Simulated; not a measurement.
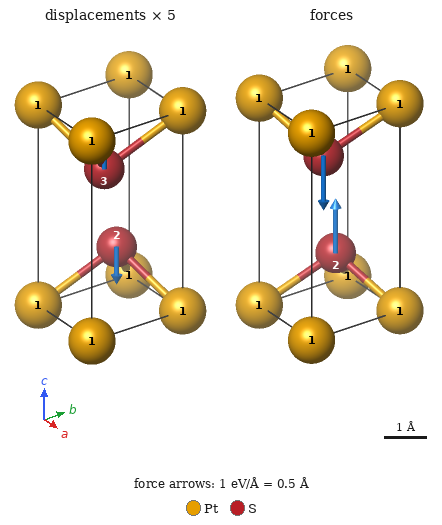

Left: a symmetric starting cell of PtS$_{2}$, with blue arrows for the displacements applied to it (without the part that the change of the cell carries along). Right: the displaced structure with the computed forces. Besides, the cell is strained by +3.4 % along c and −2.6 % across it (volume −1.8 %). Style: ball-and-stick. Shown: the cell of the calculation, slightly off an axis.

Level of theory: DFT PBE, scalar-relativistic, plane waves, PAW. Settings: plane-wave cutoff 420 eV; k-point mesh 12 × 12 × 8; occupations gaussian; smearing width 0.05 eV; no spin polarisation.

> Describe the distortion and the response.

The S atoms are displaced by 0.19 Å relative to the cell: S3 0.19 Å along +c. No relaxation follows. The starting cell wasn't computed here and needn't be at equilibrium, so the pressure needn't be due to the change alone. The pressure is 25.8 GPa (not all of it need come from the change, since the unchanged cell can be under pressure at this level too). The principal stresses (compression positive) are 20.1 GPa along c and 28.6 GPa across it. The largest forces, 2.8 eV/Å, act on S2 and S3; on S3 it points along −c. The forces point straight back along the displacements (cosine −1.00). Some distances before and after: Pt–S 2.402 → 2.283 Å. The space group stays P-3m1 (No. 164).

Timing: the PBE single point behind this (3 atoms in its input) needed 3.2 s of wall time on one thread (processor not recorded). Command: `dft run input.yaml --threads 1 --pin off --max-ram 1331MiB --backend cpu --events-out ev --progress --plain --runs-dir out`. The program was a development build.
